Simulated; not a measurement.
Consider Ti$_{2}$C.

```
CELL_PARAMETERS angstrom
4.44728 -4.44728 0.00000
0.00000 4.44728 4.44728
-8.52657 -8.52657 8.52657
ATOMIC_POSITIONS crystal
Ti 0.84458 0.15542 0.41400
Ti 0.17792 0.82208 0.08066
Ti 0.51125 0.48875 0.74733
Ti 0.17792 0.35583 0.08066
Ti 0.51125 0.02250 0.74733
Ti 0.84458 0.68917 0.41400
Ti 0.00000 0.00000 0.25587
Ti 0.66667 0.33333 0.58920
Ti 0.33333 0.66667 0.92254
Ti 0.02250 0.51125 0.25267
Ti 0.35583 0.17792 0.91934
Ti 0.68917 0.84458 0.58600
Ti 0.15542 0.31083 0.58600
Ti 0.48875 0.97750 0.25267
Ti 0.82208 0.64417 0.91934
Ti 0.48875 0.51125 0.25267
Ti 0.82208 0.17792 0.91934
Ti 0.15542 0.84458 0.58600
Ti 0.66667 0.33333 0.07746
Ti 0.00000 0.00000 0.74413
Ti 0.33333 0.66667 0.41080
Ti 0.31083 0.15542 0.41400
Ti 0.64417 0.82208 0.08066
Ti 0.97750 0.48875 0.74733
C 0.50000 0.00000 0.00000
C 0.16667 0.33333 0.33333
C 0.83333 0.66667 0.66667
C 0.50000 0.50000 0.00000
C 0.83333 0.16667 0.66667
C 0.16667 0.83333 0.33333
C 0.00000 0.00000 0.50000
C 0.33333 0.66667 0.16667
C 0.66667 0.33333 0.83333
C 0.00000 0.50000 0.00000
C 0.33333 0.16667 0.66667
C 0.66667 0.83333 0.33333
```

Space group R-3m; a structure from a database of computed crystals, not necessarily the ambient phase; changed on purpose from its base cell (biaxial strain in the a-b plane, c and atoms relaxed: +3.0 %); computed pressure about −6 GPa in this cell; computed without spin polarisation.

All numbers below come from DFT PBE, scalar-relativistic, plane waves, PAW.

Predict the valence pseudo-density and electron localisation function between the atoms.

Answer. Ti–Ti (2.93 Å): ρ at the midpoint is about 0.23 e/Å³; the ELF is about 0.20 at the midpoint: no localised pair shows between them.

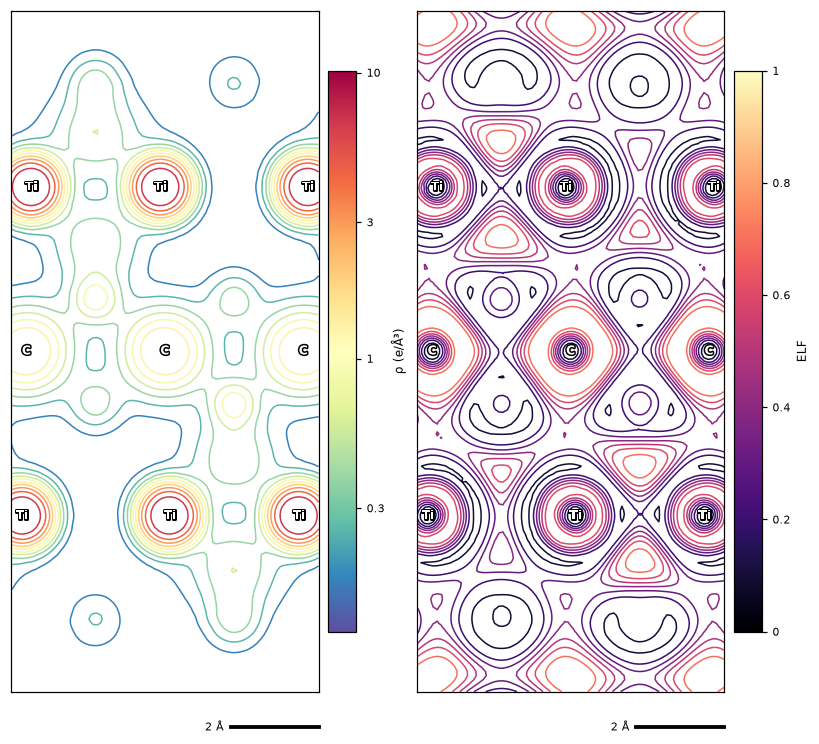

Computed valence pseudo-density and electron localisation function on the (100) plane of the conventional cell, in this order. Atoms just off the plane (Ti, 0.8 Å away and C, 0.9 Å away) can leave unmarked features too.

Core electrons are frozen (PAW), and the valence fields are smoothed inside the atomic spheres.

Timing: the PBE cell relaxation behind this (12 atoms in its input) needed 3.3 min of wall time on 2 threads of Intel Xeon at 2.7 GHz, with a peak memory of 0.92 GiB. Command: `dft run input.yaml --threads 2 --pin off --max-ram 5120MiB --backend cpu --events-out ev --progress --plain --runs-dir out`. The host was shared, and the program was a development build.
